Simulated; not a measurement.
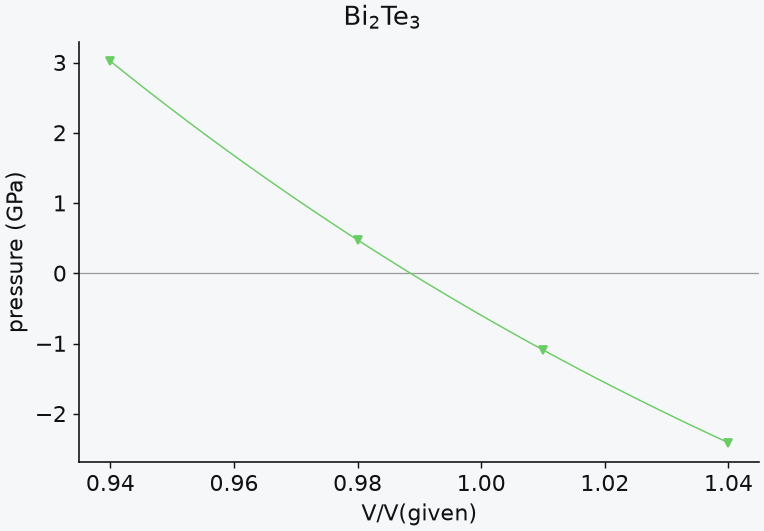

The figure shows the pressure against V/V(given) for Bi₂Te₃, space group R-3m (No. 166).

Structure:
```xyz
5
Lattice="2.1930 1.2661 10.1657 -2.1930 1.2661 10.1657 0.0000 -2.5323 10.1657" Properties=species:S:1:pos:R:3 pbc="T T T"
Bi    0.0000    0.0000   12.1988
Bi    0.0000   -0.0001   18.2983
Te    0.0000    0.0000    0.0000
Te    0.0000    0.0000    6.3891
Te    0.0000   -0.0001   24.1080
```

Computed with an electronic-structure code: periodic Kohn-Sham DFT of a crystal at fixed atoms, scaled to the stated factor times the given cell; pressure positive in compression. Level: PBEsol, no spin-orbit coupling.

method frozen-core PAW; relativity scalar; k mesh 7×7×7; occupations Fermi–Dirac; smearing width 0.08 eV; wave cutoff 420 eV; PAW set soft_2.

V(given) is 33.87 Å³/atom.

From this curve and the settings, what does the calculation give for the largest field gradient Vzz at the same points?

The largest field gradient Vzz falls from 9.790 1e21 V/m² at V/V(given) 0.94 to 9.753 1e21 V/m² at 1.04.

| V/V(given) | largest field gradient Vzz (1e21 V/m²) |
| --- | --- |
| 0.94 | 9.790 |
| 0.98 | 9.785 |
| 1.01 | 9.771 |
| 1.04 | 9.753 |

Keep in mind: PAW files made with PBE; field gradient without spin-orbit coupling on heavy atoms; no spin-orbit coupling on heavy atoms; small gap, it may come from the mesh; the atomic fractions, and in a volume scan the shape, are frozen while scaling, which makes layered, chain and framework solids too stiff.

Run times: 4 timed runs behind this (inputs of 5 atoms) took 5.8 to 8.3 s of wall time each, on 2 threads of Intel Xeon 6975P-C (Granite Rapids). Launch command: `dft run input.yaml --threads 2 --pin off --max-ram 8192MiB --backend cpu --events-out ev --progress --plain --runs-dir out`. The hosts were shared with other jobs. The program was a development build.
